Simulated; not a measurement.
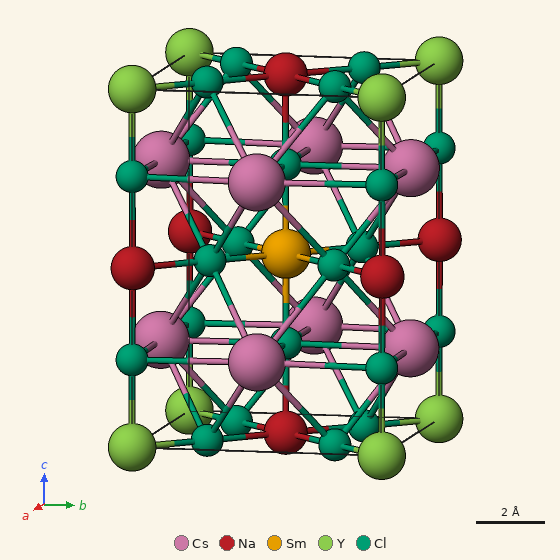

A ball-and-stick rendering, viewed slightly off an axis. The supercell is drawn as a box. The host is Cs2NaYCl6, in a cell of 20 sites, and the cell is neutral.

**How does this supercell depart from the perfect host?**

Samarium on an yttrium site (a substitutional impurity). It is bonded to six Cl in an octahedral arrangement at about 2.6 Å.

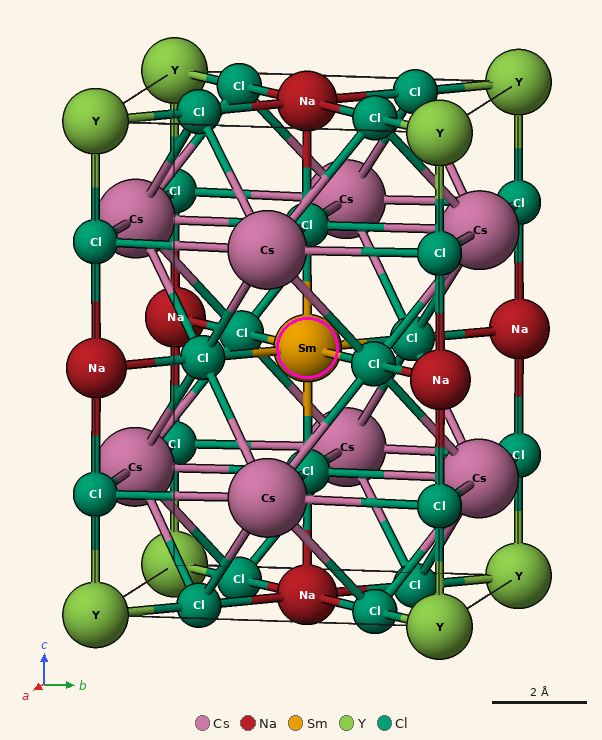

The same cell with a ring at the defect's site.

The atoms were relaxed in the host's cell with DFT PBEsol+U, scalar-relativistic, plane waves, PAW.

Time and hardware: the PBEsol+U relaxation behind this took 89 s (wall time) on 8 threads of Arm Neoverse V1. Shared machine; development build.
